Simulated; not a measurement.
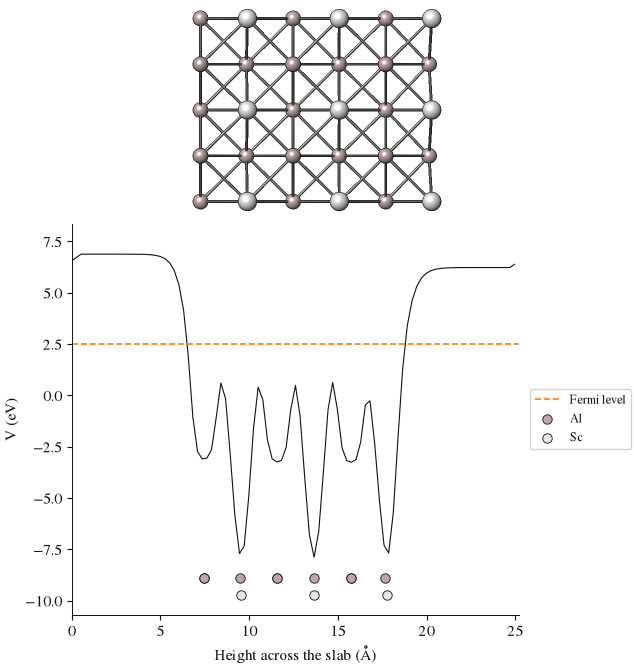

Write a caption with the findings.

Plane-averaged electrostatic potential energy of an electron across the slab; circles at the bottom mark the heights of the atoms (positions after relaxation). The structure is drawn too. System: a (100) slab cut from ScAl₃ (Pm-3m), ended by ScAl above and Al below, 12 atoms in the cell. Level of theory: DFT r2SCAN, scalar-relativistic, plane waves, PAW, no spin polarisation, 9×9×1 k mesh.

The work function is 3.70 eV at the right face and 4.35 eV at the left. The vacuum level is 0.65 eV higher at the left than at the right, so the slab carries a dipole along its normal; the ramp in the vacuum, at or near the edge of the plot, is the dipole correction that keeps each side flat. The outermost atoms are 10.3 Å apart, which leaves 14.9 Å of vacuum in a cell 25.2 Å high.

Time and hardware: the r2SCAN relaxation behind this (12 atoms in its input) took 4.2 min of wall time on one thread of AMD EPYC 7R43 (Zen 3), with a peak memory of 1.4 GiB. The host was shared with other jobs. The program was a development build.
